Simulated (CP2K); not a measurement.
**Geometry relaxation of InP (part 1 of 3)**

The run: geometry relaxation of InP (F-43m, 2 atoms in the cell). Method and program: DFT, PBE, Gaussian and plane waves, basis DZVP-MOLOPT-SR-GTH, GTH potentials (CP2K 2026.2).

The structure derives from an entry of the Crystallography Open Database. The geometry comes from this level: r2SCAN.

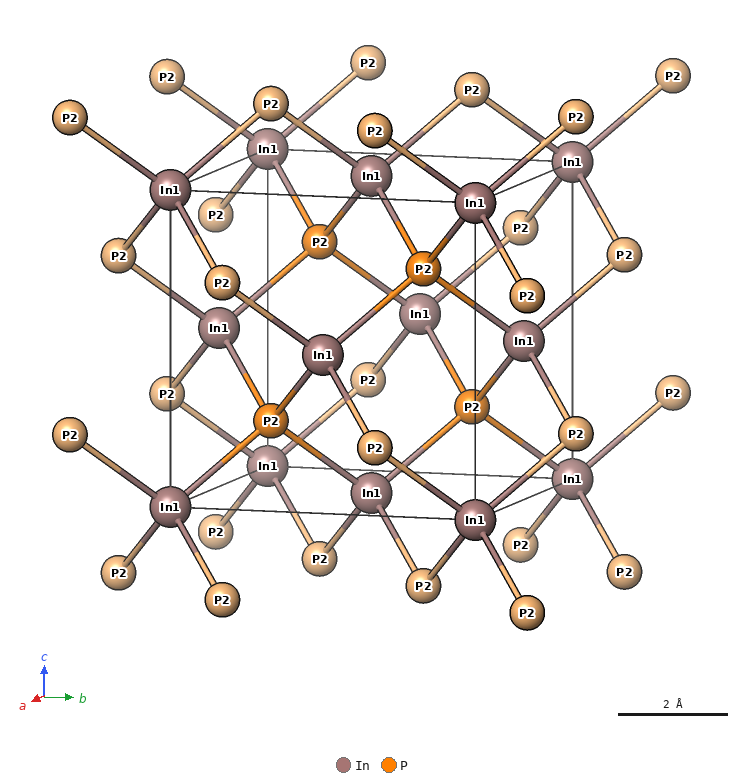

**Figure 1.** The input geometry (ball-and-stick view of the cell 4 times as large as that of the calculation, set on its symmetry axes, seen slightly off an axis; neighbours outside the cell are drawn fainter; atoms are numbered from 1 in the order of the input). Near neighbours in the crystal (not all of them lie inside the picture): In has 4 P at 2.56 Å; P has 4 In at 2.56 Å.

Input file:
```
&GLOBAL
 PROJECT run
 RUN_TYPE CELL_OPT
 PRINT_LEVEL LOW
&END GLOBAL
&MOTION
 &CELL_OPT
  OPTIMIZER BFGS
  KEEP_SPACE_GROUP T
  KEEP_SYMMETRY F
  EXTERNAL_PRESSURE [bar] 0.0
  PRESSURE_TOLERANCE [bar] 300
  MAX_FORCE 3e-4
  MAX_ITER 30
 &END CELL_OPT
 &PRINT
  &CELL
  &END CELL
  &FORCES
  &END FORCES
  &STRESS
  &END STRESS
 &END PRINT
&END MOTION
&FORCE_EVAL
 METHOD QS
 STRESS_TENSOR ANALYTICAL
 &DFT
  BASIS_SET_FILE_NAME BASIS_MOLOPT
  POTENTIAL_FILE_NAME GTH_POTENTIALS
  &QS
   EXTRAPOLATION USE_GUESS
  &END QS
  &MGRID
   CUTOFF 280
   REL_CUTOFF 50
  &END MGRID
  &XC
   &XC_FUNCTIONAL PBE
   &END XC_FUNCTIONAL
  &END XC
  &KPOINTS
   SCHEME MONKHORST-PACK 5 5 5
   SYMMETRY F
   FULL_GRID F
  &END KPOINTS
  &SCF
   ADDED_MOS 8
   EPS_SCF 1e-6
   MAX_SCF 80
   &DIAGONALIZATION
   &END DIAGONALIZATION
   &MIXING
    METHOD BROYDEN_MIXING
    ALPHA 0.3
   &END MIXING
   &SMEAR
    METHOD FERMI_DIRAC
    ELECTRONIC_TEMPERATURE [K] 232
   &END SMEAR
   &PRINT
    &ITERATION_INFO
    &END ITERATION_INFO
   &END PRINT
  &END SCF
 &END DFT
 &SUBSYS
  &CELL
   A 4.17732294 0.00000000 0.00000000
   B 2.08866147 3.61766778 0.00000000
   C 2.08866147 1.20588926 3.41076989
  &END CELL
  &COORD
   SCALED
   In -0.00000000 0.00000000 0.00000000
   P 0.25000000 0.25000000 0.25000000
  &END COORD
  &KIND In
   BASIS_SET DZVP-MOLOPT-SR-GTH
   POTENTIAL GTH-PBE
  &END KIND
  &KIND P
   BASIS_SET DZVP-MOLOPT-SR-GTH
   POTENTIAL GTH-PBE
  &END KIND
 &END SUBSYS
 &PRINT
  &STRESS_TENSOR
  &END STRESS_TENSOR
  &FORCES
  &END FORCES
 &END PRINT
&END FORCE_EVAL
```

Hardware: 2 threads of AMD EPYC (Zen 3), 189 GiB of memory available, shared host.

Command:
```bash
cp2k.psmp -i run.inp
```

Output:
```
CP2K| version string:                                       CP2K version 2026.2
 CP2K|            td4 dftd4_v4_2 s_dftd3 mctc-lib tblite sirius libvori libbqb l
 CP2K|            libvdwxc hdf5 trexio greenx
 CP2K| Input file name                                                   run.inp

 GLOBAL| Force Environment number                                              1
 GLOBAL| Cholesky decomposition library                                ScaLAPACK
 GLOBAL| Direct generalized diagonalization requested                          F
 GLOBAL| Matrix multiplication library                                 ScaLAPACK

 GENERATE|  Preliminary Number of Bonds generated:                             0
 GENERATE|  Achieved consistency in connectivity generation.

 *******************************************************************************
 *******************************************************************************
 **                                                                           **
 **     #####                         ##              ##                      **
 **    ##   ##            ##          ##              ##                      **
 **   ##     ##                       ##            ######                    **
 **   ##     ##  ##   ##  ##   #####  ##  ##   ####   ##    #####    #####    **
 **   ##     ##  ##   ##  ##  ##      ## ##   ##      ##   ##   ##  ##   ##   **
 **   ##  ## ##  ##   ##  ##  ##      ####     ###    ##   ######   ######    **
 **    ##  ###   ##   ##  ##  ##      ## ##      ##   ##   ##       ##        **
 **     #######   #####   ##   #####  ##  ##  ####    ##    #####   ##        **
 **           ##                                                    ##        **
 **                                                                           **
 **                                                ... make the atoms dance   **
 **                                                                           **
 **                      J. Chem. Phys. 152, 194103 (2020)                    **
 **                                                                           **
 *******************************************************************************

 TOTAL NUMBERS AND MAXIMUM NUMBERS

  Total number of            - Atomic kinds:                                   2
                             - Atoms:                                          2
                             - Shell sets:                                     2
                             - Shells:                                        12
                             - Primitive Cartesian functions:                 10
                             - Cartesian basis functions:                     44
                             - Spherical basis functions:                     38

  Maximum angular momentum of- Orbital basis functions:                        3
                             - Local part of the GTH pseudopotential:          0
                             - Non-local part of the GTH pseudopotential:      4

 SCF PARAMETERS         Density guess:                                    ATOMIC
                        --------------------------------------------------------
                        max_scf:                                              80
                        max_scf_history:                                       0
                        max_diis:                                              4
                        --------------------------------------------------------
                        eps_scf:                                        1.00E-06
                        eps_scf_history:                                0.00E+00
                        eps_diis:                                       1.00E-01
                        eps_eigval:                                     1.00E-05
                        --------------------------------------------------------
                        level_shift [a.u.]:                             0.000000
                        added MOs                                         8    0
                        --------------------------------------------------------
                        Mixing method:                            BROYDEN_MIXING
                                                charge density mixing in g-space
                        --------------------------------------------------------
                        Smear method:                                FERMI_DIRAC
                        Electronic temperature [K]:                        232.0
                        Electronic temperature [a.u.]:                  7.35E-04
                        Accuracy threshold:                             1.00E-10
                        --------------------------------------------------------
                        No outer SCF

 CELL_OPT| Pressure tolerance [bar]:                                       300.0
 CELL_OPT| Keep volume of cell:                                               NO
 CELL_OPT| Keep angles between the cell vectors:                              NO
 CELL_OPT| Keep cell symmetry:                                                NO
 CELL_OPT| Constraint:                                                      NONE

 BFGS| Use rational function optimization for step estimation:                NO
 BFGS| Use model Hessian for initial guess:                                   NO
 BFGS| Restart Hessian:                                                       NO
 BFGS| Trust radius:                                                       0.472

 -------------------------------------------------------------------------------
 ----                   SPACE GROUP SYMMETRY INFORMATION                    ----
 -------------------------------------------------------------------------------
 SPGR| SPACE GROUP NUMBER:                                                   216
 SPGR| INTERNATIONAL SYMBOL:                                               F-43m
 SPGR| POINT GROUP SYMBOL:                                                  -43m
 SPGR| SCHOENFLIES SYMBOL:                                                  Td^2
 SPGR| NUMBER OF SYMMETRY OPERATIONS:                                         24
 SPGR| NUMBER OF UNIQUE ROTATIONS:                                            24
 SPGR| NUMBER OF REDUCED SYMMETRY OPERATIONS:                                 24
 SPGR| NUMBER OF PARTICLES AND SYMMETRIZED PARTICLES:                  2       2
 SPGR| NUMBER OF ATOMS AND SYMMETRIZED ATOMS:                          2       2
 SPGR| NUMBER OF SHELLS AND SYMMETRIZED SHELLS:                        0       0

 *******************************************************************************
 ***                     STARTING   CELL   OPTIMIZATION                      ***
 ***                                   BFGS                                  ***
 *******************************************************************************

 CELL| Volume [angstrom^3]:                                            51.544123
 CELL| Vector a [angstrom]:       4.177     0.000     0.000   |a| =     4.177323
 CELL| Vector b [angstrom]:       2.089     3.618     0.000   |b| =     4.177323
 CELL| Vector c [angstrom]:       2.089     1.206     3.411   |c| =     4.177323
 CELL| Angle (b,c), alpha [degree]:                                    60.000000
 CELL| Angle (a,c), beta  [degree]:                                    60.000000
 CELL| Angle (a,b), gamma [degree]:                                    60.000000
 CELL| Numerically orthorhombic:                                              NO
 CELL| Periodicity                                                           XYZ

 Extrapolation method: initial_guess

 Number of electrons:                                                         18
 Number of occupied orbitals:                                                  9
 Number of molecular orbitals:                                                17

 Number of orbital functions:                                                 38
 Number of independent orbital functions:                                     38

 SCF WAVEFUNCTION OPTIMIZATION

  ------------------------------------------------------------------------------
     1 NoMix/Diag. 0.30E+00    2.5     1.43679695       -62.9914832816 -6.30E+01
     2 Broy./Diag. 0.30E+00    3.6     0.09785380       -62.8929917631  9.85E-02
     3 Broy./Diag. 0.30E+00    3.4     0.08575516       -62.9089693046 -1.60E-02
     4 Broy./Diag. 0.30E+00    3.7     0.00952771       -62.9192591344 -1.03E-02
     5 Broy./Diag. 0.30E+00    3.6     0.00062984       -62.9277243236 -8.47E-03
     6 Broy./Diag. 0.30E+00    3.6     0.00045816       -62.9222729850  5.45E-03
     7 Broy./Diag. 0.30E+00    3.7     0.00017473       -62.9201616921  2.11E-03
     8 Broy./Diag. 0.30E+00    3.7     0.00012490       -62.9209696939 -8.08E-04
     9 Broy./Diag. 0.30E+00    3.9     0.00001048       -62.9213631146 -3.93E-04
    10 Broy./Diag. 0.30E+00    3.7     0.00000128       -62.9213713999 -8.29E-06
    11 Broy./Diag. 0.30E+00    4.1     0.00000238       -62.9213742542 -2.85E-06
    12 Broy./Diag. 0.30E+00    3.5     0.00000057       -62.9213753910 -1.14E-06

  *** SCF run converged in    12 steps ***

  Electronic density on regular grids:        -17.9999999974        0.0000000026
  Core density on regular grids:               17.9999999979       -0.0000000021
  Total charge density on r-space grids:        0.0000000005
  Total charge density g-space grids:           0.0000000005

  Overlap energy of the core charge distribution:               0.00000000007591
  Self energy of the core charge distribution:               -106.35184076003340
  Core Hamiltonian energy:                                     31.68642815853520
  Hartree energy:                                              20.87681928999293
  Exchange-correlation energy:                                 -9.13278207886857
  Electronic entropic energy:                                  -0.00000000072532
  Fermi energy:                                                 0.17886273551859

  Total energy:                                               -62.92137539102325
  Total energy (extrapolated to T->0):                        -62.92137539066059

 ENERGY| Total FORCE_EVAL ( QS ) energy [hartree]            -62.921374091463683

 FORCES| Atomic forces [hartree/bohr]
 FORCES|   Atom     x               y               z               |f|
 FORCES|      1 -2.08001801E-08 -8.36815234E-09 -1.23843785E-08   2.56134008E-08
 FORCES|      2  1.99048583E-08  7.85094534E-09  1.20201205E-08   2.45422905E-08
 FORCES| Sum    -8.95321832E-10 -5.17206996E-10 -3.64258008E-10
 FORCES| Total atomic force                                       1.09626099E-09

 STRESS| Analytical stress tensor [bar]
 STRESS|                        x                   y                   z
 STRESS|      x        2.16860308592E+04   1.01027598038E+00   7.14372990255E-01
 STRESS|      y        1.01027598038E+00   2.16848228014E+04   4.31327456325E-01
 STRESS|      z        7.14372990255E-01   4.31327456325E-01   2.16846956776E+04
 STRESS| 1/3 Trace                                             2.16851831127E+04
 STRESS| Determinant                                           1.01973958677E+13

 STRESS| Eigenvectors and eigenvalues of the analytical stress tensor [bar]
 STRESS|                        1                   2                   3
 STRESS| Eigenvalues   2.16842464041E+04   2.16843857625E+04   2.16869171716E+04
 STRESS|      x          -0.442617718120     -0.378722138322      0.812809385743
 STRESS|      y           0.884799801366     -0.037208214498      0.464483433801
 STRESS|      z          -0.145666973294      0.924762180627      0.351562287757

 SPGR STRESS| Symmetrized stress tensor [GPa]
 SPGR STRESS|                        x                   y                   z
 SPGR STRESS|      x        2.16851831698E+00  -3.31954258785E-17  -1.77358954331E-17
 SPGR STRESS|      y       -9.28531618853E-18   2.16851830996E+00  -5.81479861402E-17
 SPGR STRESS|      z       -2.50894007212E-17  -5.81479861402E-17   2.16851830688E+00
 SPGR STRESS| 1/3 Trace                                             2.16851831127E+00
 SPGR STRESS| Determinant                                           1.01973959167E+01

 SPGR STRESS| Eigenvectors and eigenvalues of the symmetrized stress tensor [GPa]
 SPGR STRESS|                        1                   2                   3
 SPGR STRESS| Eigenvalues   2.16851830688E+00   2.16851830996E+00   2.16851831698E+00
 SPGR STRESS|      x           0.000000000000      0.000000000000      1.000000000000
 SPGR STRESS|      y           0.000000000000      1.000000000000      0.000000000000
 SPGR STRESS|      z           1.000000000000      0.000000000000      0.000000000000

 OPT| **************************************************************************
 OPT| Step number                                                              0
 OPT| Optimization method                                                   BFGS
 OPT| Total energy [hartree]                                      -62.9213740915
 OPT| Internal pressure [bar]                                   21685.1831127311
 OPT| Used time [s]                                                       54.767
 OPT| **************************************************************************
 OPT| Estimated peak process memory [MiB]                                    293

 --------------------------
 OPTIMIZATION STEP:      1
 --------------------------

 CELL| Volume [angstrom^3]:                                            51.625456
 CELL| Vector a [angstrom]:       4.179     0.000     0.000   |a| =     4.179042
 CELL| Vector b [angstrom]:       2.089     3.620     0.000   |b| =     4.179042
 CELL| Vector c [angstrom]:       2.089     1.206     3.413   |c| =     4.179042
 CELL| Angle (b,c), alpha [degree]:                                    60.018138
 CELL| Angle (a,c), beta  [degree]:                                    60.013605
 CELL| Angle (a,b), gamma [degree]:                                    60.013604
 CELL| Numerically orthorhombic:                                              NO
 CELL| Periodicity                                                           XYZ

 Extrapolation method: initial_guess

 Number of electrons:                                                         18
 Number of occupied orbitals:                                                  9
 Number of molecular orbitals:                                                17

 Number of orbital functions:                                                 38
 Number of independent orbital functions:                                     38

 SCF WAVEFUNCTION OPTIMIZATION

  ------------------------------------------------------------------------------
     1 Broy./Diag. 0.30E+00    2.3     1.43554613       -62.9906970025 -6.30E+01
     2 Broy./Diag. 0.30E+00    3.6     0.09802276       -62.8929442616  9.78E-02
     3 Broy./Diag. 0.30E+00    3.6     0.08580483       -62.9090709875 -1.61E-02
     4 Broy./Diag. 0.30E+00    3.6     0.00947295       -62.9193333554 -1.03E-02
     5 Broy./Diag. 0.30E+00    3.6     0.00062515       -62.9277311491 -8.40E-03
     6 Broy./Diag. 0.30E+00    4.1     0.00045698       -62.9222959592  5.44E-03
     7 Broy./Diag. 0.30E+00    4.7     0.00017487       -62.9201975575  2.10E-03
     8 Broy./Diag. 0.30E+00    3.7     0.00012478       -62.9210083691 -8.11E-04
     9 Broy./Diag. 0.30E+00    3.5     0.00001044       -62.9214024778 -3.94E-04
    10 Broy./Diag. 0.30E+00    3.7     0.00000127       -62.9214107828 -8.31E-06
    11 Broy./Diag. 0.30E+00    3.4     0.00000237       -62.9214136289 -2.85E-06
    12 Broy./Diag. 0.30E+00    3.3     0.00000057       -62.9214147466 -1.12E-06
```

Run time: the PBE relaxation behind this (2 atoms in its input) took 5.2 min of wall time on 2 threads of AMD EPYC (Zen 3). The machine was shared with other jobs.
